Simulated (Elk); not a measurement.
# Energy of BiTeBr along an even scaling of the cell

System: BiTeBr (3 atoms in the cell).
Method: Kohn-Sham DFT of a periodic cell, PBEsol, APW+lo converged, no spin polarisation (Elk 11.2.3 (patched build)).

The 7 runs differ only in the geometry, by an even scaling of the cell at fixed fractional positions. The structure derives from a Materials Project entry.

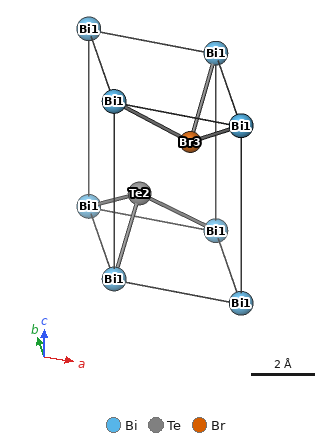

Figure 1. The structure of run 4 (ball-and-stick view of the cell of the calculation, seen at an oblique angle; atoms are numbered from 1 in the order of the input). An atom can appear more than once, as a periodic image.

**The input (elk.in) of run 4**
```
tasks
  0

xctype
  22

rgkmax
  10.0

gmaxvr
  20.0

lmaxapw
  10

lmaxo
  10

nrmtscf
  1.5

nxlo
  2

lorbcnd
  .true.

nempty
  8

epspot
  1e-06

epsengy
  1e-05

maxscl
  120

stype
  3

swidth
  0.001837466

tforce
  .true.

sppath
  './'

avec
  8.14401123443 0.00000000000 0.00000000000
  -4.07200561722 7.05292061771 0.00000000000
  0.00000000000 0.00000000000 12.86482690436

atoms
  3
  'Bi.in'
  1
  0.0000000000 0.0000000000 0.0061479500   0.000 0.000 0.000
  'Te.in'
  1
  0.3333333333 0.6666666667 0.2609319900   0.000 0.000 0.000
  'Br.in'
  1
  0.6666666667 0.3333333333 0.7329200600   0.000 0.000 0.000

ngridk
  7 7 4
```

**Species file Bi.in of run 4**
```
 'Bi'                                       : spsymb
 'bismuth'                                  : spname
  -83.0000                                  : spzn
   380947.9285                              : spmass
  0.219529E-06    2.7900    49.7254    700    : rminsp, rmt, rmaxsp, nrmt
  24                                        : nstsp
   1   0   1   2.00000  T                   : nsp, lsp, ksp, occsp, spcore
   2   0   1   2.00000  T
   2   1   1   2.00000  T
   2   1   2   4.00000  T
   3   0   1   2.00000  T
   3   1   1   2.00000  T
   3   1   2   4.00000  T
   3   2   2   4.00000  T
   3   2   3   6.00000  T
   4   0   1   2.00000  T
   4   1   1   2.00000  T
   4   1   2   4.00000  T
   4   2   2   4.00000  T
   4   2   3   6.00000  T
   4   3   3   6.00000  T
   4   3   4   8.00000  T
   5   0   1   2.00000  T
   5   1   1   2.00000  T
   5   1   2   4.00000  T
   5   2   2   4.00000  F
   5   2   3   6.00000  F
   6   0   1   2.00000  F
   6   1   1   1.00000  F
   6   1   2   2.00000  F
   1                                        : apword
    0.1500   0  F                           : apwe0, apwdm, apwve
   0                                        : nlx
   5                                        : nlorb
   0   2                                    : lorbl, lorbord
    0.1500   0  F                           : lorbe0, lorbdm, lorbve
    0.1500   1  F
   1   2                                    : lorbl, lorbord
    0.1500   0  F                           : lorbe0, lorbdm, lorbve
    0.1500   1  F
   2   2                                    : lorbl, lorbord
    0.1500   0  F                           : lorbe0, lorbdm, lorbve
    0.1500   1  F
   2   2                                    : lorbl, lorbord
    0.1500   0  F                           : lorbe0, lorbdm, lorbve
   -0.9498   0  T
   0   2                                    : lorbl, lorbord
    0.1500   0  F                           : lorbe0, lorbdm, lorbve
   -0.5393   0  T
```

**Species file Te.in of run 4**
```
 'Te'                                       : spsymb
 'tellurium'                                : spname
  -52.0000                                  : spzn
   232600.5708                              : spmass
  0.277350E-06    2.5900    40.9670    600    : rminsp, rmt, rmaxsp, nrmt
  17                                        : nstsp
   1   0   1   2.00000  T                   : nsp, lsp, ksp, occsp, spcore
   2   0   1   2.00000  T
   2   1   1   2.00000  T
   2   1   2   4.00000  T
   3   0   1   2.00000  T
   3   1   1   2.00000  T
   3   1   2   4.00000  T
   3   2   2   4.00000  T
   3   2   3   6.00000  T
   4   0   1   2.00000  T
   4   1   1   2.00000  T
   4   1   2   4.00000  T
   4   2   2   4.00000  F
   4   2   3   6.00000  F
   5   0   1   2.00000  F
   5   1   1   2.00000  F
   5   1   2   2.00000  F
   1                                        : apword
    0.1500   0  F                           : apwe0, apwdm, apwve
   0                                        : nlx
   5                                        : nlorb
   0   2                                    : lorbl, lorbord
    0.1500   0  F                           : lorbe0, lorbdm, lorbve
    0.1500   1  F
   1   2                                    : lorbl, lorbord
    0.1500   0  F                           : lorbe0, lorbdm, lorbve
    0.1500   1  F
   2   2                                    : lorbl, lorbord
    0.1500   0  F                           : lorbe0, lorbdm, lorbve
    0.1500   1  F
   2   2                                    : lorbl, lorbord
    0.1500   0  F                           : lorbe0, lorbdm, lorbve
   -1.5022   0  T
   0   2                                    : lorbl, lorbord
    0.1500   0  F                           : lorbe0, lorbdm, lorbve
   -0.5594   0  T
```

**Species file Br.in of run 4**
```
 'Br'                                       : spsymb
 'bromine'                                  : spname
  -35.0000                                  : spzn
   145656.0816                              : spmass
  0.338062E-06    2.3900    34.9262    500    : rminsp, rmt, rmaxsp, nrmt
  12                                        : nstsp
   1   0   1   2.00000  T                   : nsp, lsp, ksp, occsp, spcore
   2   0   1   2.00000  T
   2   1   1   2.00000  T
   2   1   2   4.00000  T
   3   0   1   2.00000  T
   3   1   1   2.00000  T
   3   1   2   4.00000  T
   3   2   2   4.00000  F
   3   2   3   6.00000  F
   4   0   1   2.00000  F
   4   1   1   2.00000  F
   4   1   2   3.00000  F
   1                                        : apword
    0.1500   0  F                           : apwe0, apwdm, apwve
   0                                        : nlx
   5                                        : nlorb
   0   2                                    : lorbl, lorbord
    0.1500   0  F                           : lorbe0, lorbdm, lorbve
    0.1500   1  F
   1   2                                    : lorbl, lorbord
    0.1500   0  F                           : lorbe0, lorbdm, lorbve
    0.1500   1  F
   2   2                                    : lorbl, lorbord
    0.1500   0  F                           : lorbe0, lorbdm, lorbve
    0.1500   1  F
   2   2                                    : lorbl, lorbord
    0.1500   0  F                           : lorbe0, lorbdm, lorbve
   -2.4430   0  T
   0   2                                    : lorbl, lorbord
    0.1500   0  F                           : lorbe0, lorbdm, lorbve
   -0.7453   0  T
```

Command:
```bash
OMP_NUM_THREADS=8 elk
```

Run 6 differs from it as follows:
```diff
-  8.14401123443 0.00000000000 0.00000000000
-  -4.07200561722 7.05292061771 0.00000000000
-  0.00000000000 0.00000000000 12.86482690436
+  8.25118156704 0.00000000000 0.00000000000
+  -4.12559078343 7.14573284826 0.00000000000
+  0.00000000000 0.00000000000 13.03412035664
```

**Results, with one run withheld**

```csv
run,volume per atom (Å³),"free energy per atom, from the lowest run given (meV)",gap on the mesh (eV)
1,34.310,6.27,1.22
2,35.040,0.95,1.22
3,35.770,0.00,1.22
4,36.500,2.93,1.22
5,37.230,9.31,1.22
6,37.960,?,?
7,38.690,31.04,1.21
```

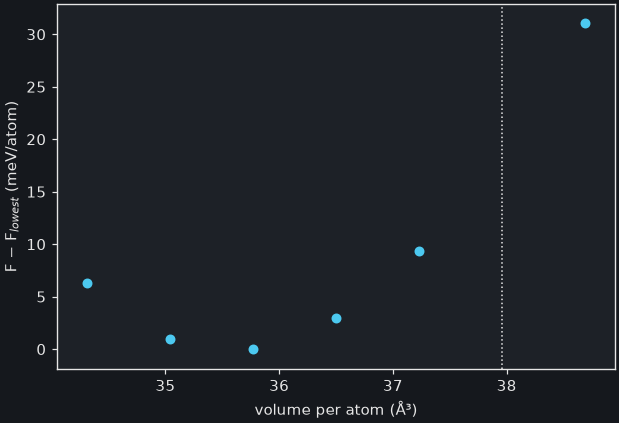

Figure 2. Free energy per atom of the runs given; the dotted line marks run 6.

Fit the runs given and predict run 6.

A cubic polynomial in V^(−2/3) (the Birch–Murnaghan form), fitted to the 6 runs given, misses them by at most 0.01 meV per atom. With x = V^(−2/3) − 0.09137 Å⁻², it reads F = 1.3117 − 2690.3 x + 1.2379e+06 x² + 3.871e+06 x³ (meV per atom). At run 6 it gives 18.80 meV per atom, and the run itself gives 18.82. The fit has its minimum at 35.574 Å³ per atom, where V d²F/dV² gives 42.8 GPa. Cell shape and fractional positions are held, so this is the stiffness under even scaling; the relaxed bulk modulus wasn't computed and can be far lower in a crystal of layers, chains or molecules like this one.

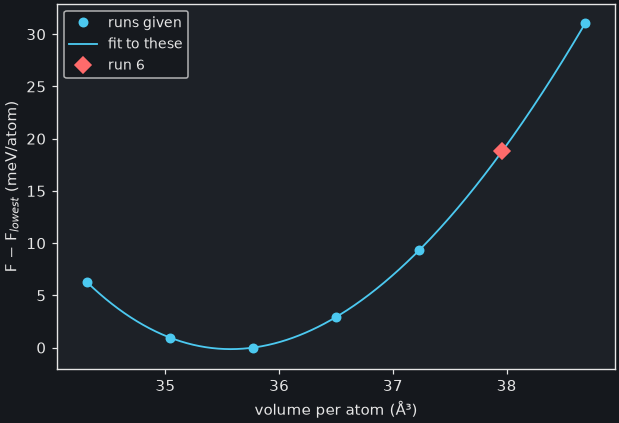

Figure 3. The fit and the withheld run.

**End of the output (run 6)**
```
[...]
 total in muffin-tins        :    164.2166634
 total calculated charge     :    169.9988568
 total charge                :    170.0000000
 error                       :   0.1143154694E-02

┌──────────────────────────────┐
│ Self-consistent loop stopped │
└──────────────────────────────┘

Warning : core states of species 1 leak from the muffin-tin :   0.6984081892E-03

Warning : core states of species 2 leak from the muffin-tin :   0.4229824393E-03

Wrote STATE.OUT

Warning : forces can be off the total's slope at a low rgkmax or by a GGA

Forces :
 species :    1 (Bi)
  atom :    1
   Hellmann-Feynman          :     0.00000000    0.00000000    0.21608022
   IBS                       :    -0.00000000   -0.00000000   -0.21426801
   total force               :     0.00000000   -0.00000000    0.00181221
   total magnitude           :     0.00181221
 species :    2 (Te)
  atom :    1
   Hellmann-Feynman          :    -0.00000000   -0.00000000    0.28997826
   IBS                       :     0.00000000    0.00000000   -0.29727718
   total force               :     0.00000000   -0.00000000   -0.00729892
   total magnitude           :     0.00729892
 species :    3 (Br)
  atom :    1
   Hellmann-Feynman          :     0.00000000   -0.00000000   -0.24266796
   IBS                       :    -0.00000000    0.00000000    0.24815467
   total force               :    -0.00000000    0.00000000    0.00548670
   total magnitude           :     0.00548670
```

The program warns: core states of species 1 leak from the muffin-tin; core states of species 2 leak from the muffin-tin; forces can be off the total's slope: 2 to 8 per cent in diamond at rgkmax 7 and under, 4e-4 Ha/bohr in iron by PBE: check them with a larger rgkmax. Spin–orbit coupling is left out, which matters for Bi.

Time and hardware: 7 timed runs behind this (PBEsol equation of state; inputs of 3 atoms) needed 2.2 to 2.4 min of wall time each (median 2.3 min), on 8 threads of Intel Xeon 6975P-C (Granite Rapids). The hosts were shared with other jobs, which can slow a run.
